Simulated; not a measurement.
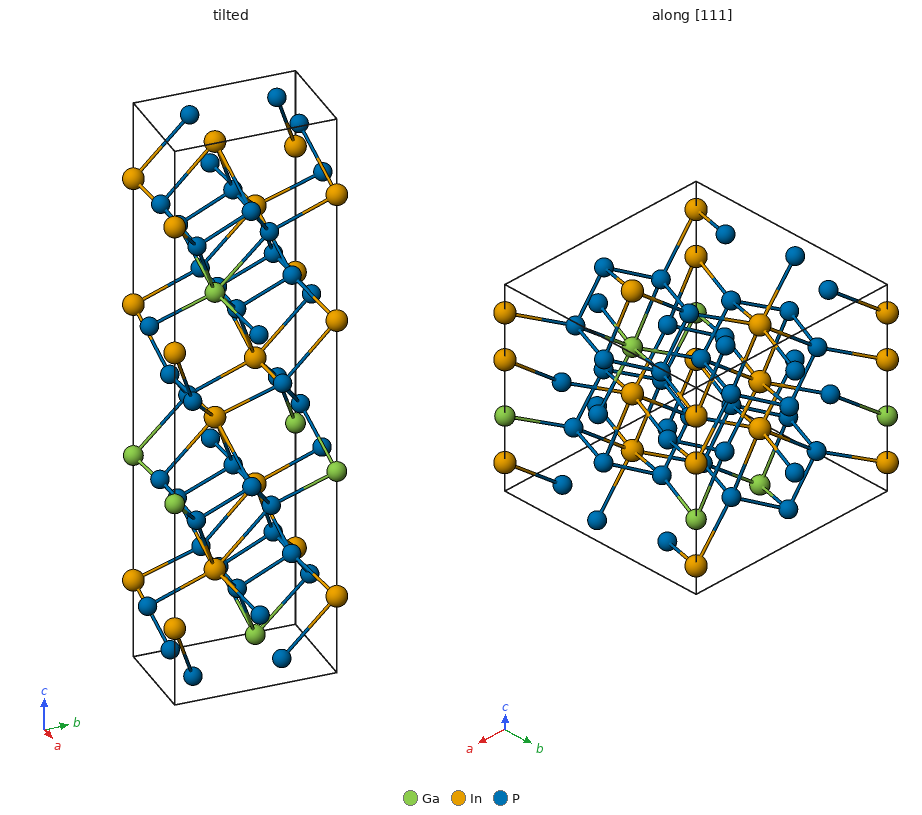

An orthographic ball-and-stick view of the structure, slightly off an axis and along [111]. The frame is the conventional unit cell; atoms at its boundary are shown with their periodic copies. Cell: a = 7.346 Å, b = 7.346 Å, c = 19.425 Å, α = 90.00°, β = 90.00°, γ = 120.00°.

What is this?

Chemical formula In₃GaP₁₂. Space group: R3m (No. 160). Lattice: rhombohedral (trigonal R). In the cell are 9 In, 3 Ga, 36 P, which makes 3 formula units. The neighbours of Ga are six P at about 2.5 to 2.8 Å. Each In atom has six P at about 2.6 to 2.9 Å around it. Coordination numbers (contacts within bonding distance): P 4. The bonds build a three-dimensional framework.

The cell started as a structure as deposited in the Crystallography Open Database, with elements exchanged, so it need not be a known form of the compound. Relaxation method: DFT PBEsol, scalar-relativistic, plane waves, PAW.

Run time: the PBEsol cell relaxation behind this (16 atoms in its input) needed 5.3 min on 2 threads of Arm Neoverse V1, with a peak memory of 0.91 GiB. The host was shared, so the time is rough. The program was a development build.
